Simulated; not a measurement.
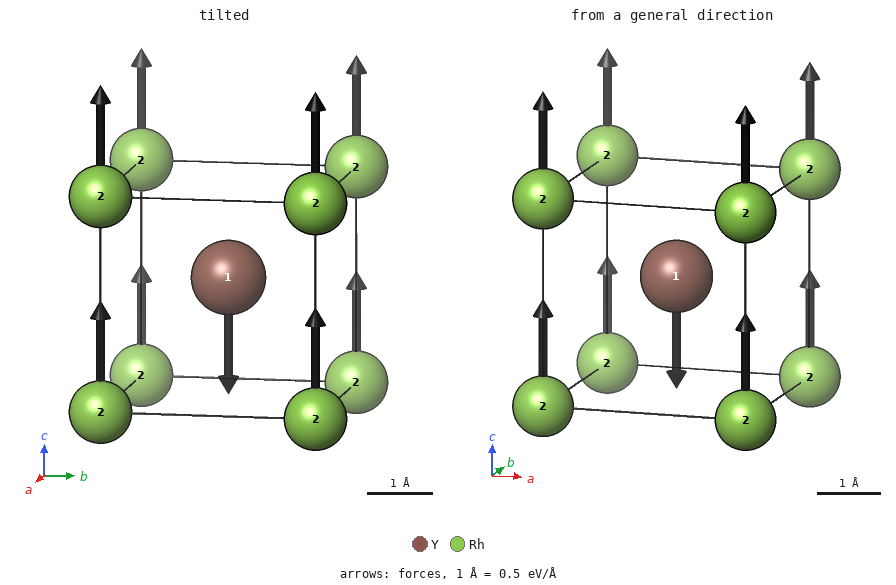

A spheres-only picture of a crystal structure, seen slightly off an axis and from a general direction. The frame is the simulation cell; atoms at its boundary are shown with their periodic copies. The arrows are the computed forces on the atoms.

System: YRh. The calculation used DFT PBEsol, scalar-relativistic, plane waves, PAW, with plane waves up to 420 eV, k-grid 14×14×14, Gaussian smearing of 0.15 eV, no spin polarisation.

Question: Could this be the end point of a relaxation?

Answer: No. The atoms still feel forces of up to about 0.65 eV/Å, far above a usual threshold of 0.01 to 0.03 eV/Å.

Question: Which atom has the biggest force on it?

Answer: Y1 and Rh2, about 0.65 eV/Å.

It goes back to a structure as deposited in the Crystallography Open Database. The cell was then strained or its atoms displaced on purpose. It was run through an electronic-structure code as a DFT input.

Time and hardware: the PBEsol single point behind this (2 atoms in its input) needed 16 s on one thread of Arm Neoverse V2, with a peak memory of 0.47 GiB. The host was shared, and the program was a development build.
